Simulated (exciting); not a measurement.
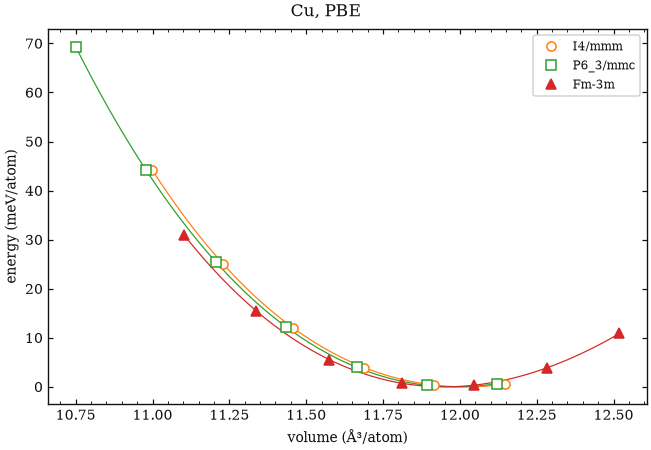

Plotted: energy against volume, with one curve for each structure, for Cu. Each energy curve has its own zero, so the curves don't rank the structures.

Computed with exciting sodium: all-electron LAPW DFT, no spin polarisation; energies at scaled volumes of the given cell, shape and fractions fixed, counted from the fit's minimum, third-order Birch-Murnaghan fit. Level: PBE.

| setting | value |
| --- | --- |
| occupations | Fermi–Dirac |
| smearing width | 0.05 eV |
| potentials | all electron LAPW+lo, shipped species files |

Settings that differ: I4/mmm: k mesh 13×13×13; P6_3/mmc: k mesh 12×12×7; Fm-3m: k mesh 13×13×13.

Give the values behind the plot as a table.

I4/mmm:
```json
{"volume (Å³/atom)": "11.00", "energy (meV/atom)": "44.11"}
{"volume (Å³/atom)": "11.23", "energy (meV/atom)": "25.07"}
{"volume (Å³/atom)": "11.46", "energy (meV/atom)": "12.03"}
{"volume (Å³/atom)": "11.69", "energy (meV/atom)": "3.88"}
{"volume (Å³/atom)": "11.92", "energy (meV/atom)": "0.42"}
{"volume (Å³/atom)": "12.15", "energy (meV/atom)": "0.51"}
```

P6_3/mmc:
```json
{"volume (Å³/atom)": "10.75", "energy (meV/atom)": "69.35"}
{"volume (Å³/atom)": "10.98", "energy (meV/atom)": "44.27"}
{"volume (Å³/atom)": "11.21", "energy (meV/atom)": "25.38"}
{"volume (Å³/atom)": "11.44", "energy (meV/atom)": "12.12"}
{"volume (Å³/atom)": "11.66", "energy (meV/atom)": "3.99"}
{"volume (Å³/atom)": "11.89", "energy (meV/atom)": "0.35"}
{"volume (Å³/atom)": "12.12", "energy (meV/atom)": "0.66"}
```

Fm-3m:
```json
{"volume (Å³/atom)": "11.10", "energy (meV/atom)": "30.98"}
{"volume (Å³/atom)": "11.34", "energy (meV/atom)": "15.44"}
{"volume (Å³/atom)": "11.57", "energy (meV/atom)": "5.56"}
{"volume (Å³/atom)": "11.81", "energy (meV/atom)": "0.72"}
{"volume (Å³/atom)": "12.05", "energy (meV/atom)": "0.37"}
{"volume (Å³/atom)": "12.28", "energy (meV/atom)": "3.85"}
{"volume (Å³/atom)": "12.52", "energy (meV/atom)": "10.88"}
```

Keep in mind: the atomic fractions, and in a volume scan the shape, are frozen while scaling, which makes layered, chain and framework solids too stiff.

Time and hardware: 20 of the runs behind this (PBE equation of state) took 22 s to 2.7 min of wall time each (median 51 s), on one thread of various Arm Neoverse and Intel Xeon processors. Launch command: `OMP_NUM_THREADS=1 exciting_smp`. The hosts were shared with other jobs, which can slow a run.
